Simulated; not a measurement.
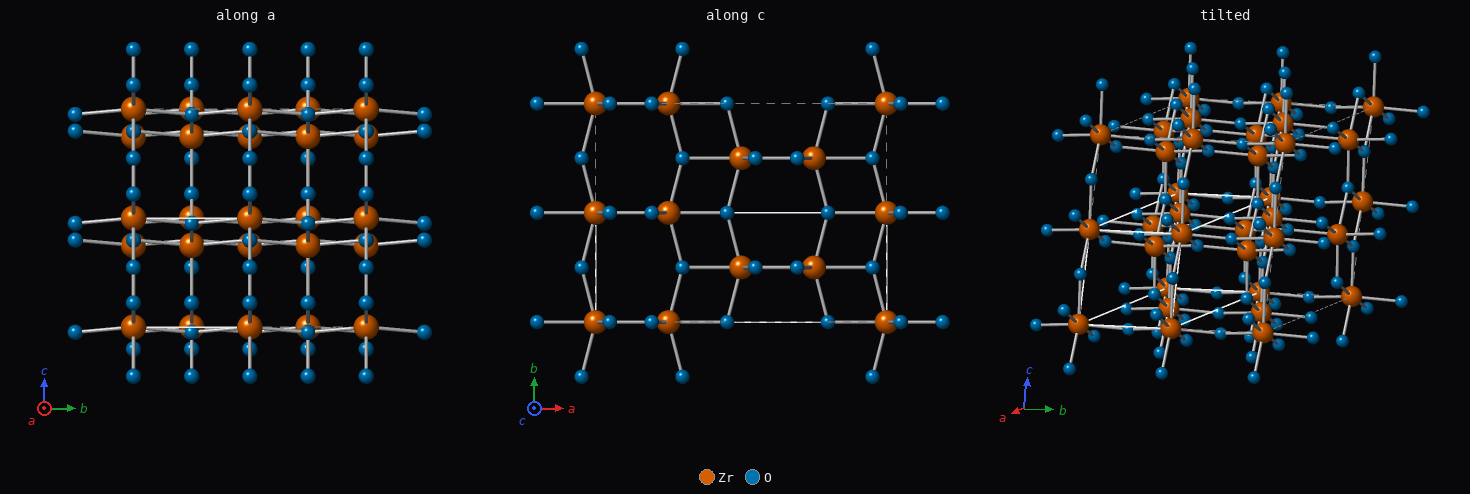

A ball-and-stick picture of a crystal structure, seen along the a axis, along the c axis and slightly off an axis. Solid lines give the conventional unit cell, repeated here 1×2×2 times. Some atoms of the next cells are drawn as well. Cell: a = 11.421 Å, b = 4.015 Å, c = 4.015 Å, α = 90.00°, β = 110.58°, γ = 90.00°.

Explain the picture.

The formula is ZrO₂. It takes space group Cm (No. 8) on a base-centred monoclinic lattice. One cell contains 4 Zr, 8 O, 12 atoms in all. Each Zr atom is coordinated by six O at about 2.0 to 2.2 Å. The neighbours of O are three Zr at about 2.0 to 2.2 Å. Some metal-metal contacts may not be counted. The bonds build a three-dimensional framework.

The initial geometry was a structure listed in the Materials Project. The cell was then strained or its atoms displaced on purpose. A calculation with the program used it as input.

At this level of theory the run's own cell isn't at rest (forces up to 2.3 eV/Å), so its distances can differ from those at equilibrium, the more so the softer the solid.

The r2SCAN single point behind this (6 atoms in its input) took 16 s of wall time on 2 threads of Intel Xeon 6975P-C (Granite Rapids), with a peak memory of 0.77 GiB. The host was shared with other jobs. The program was a development build.
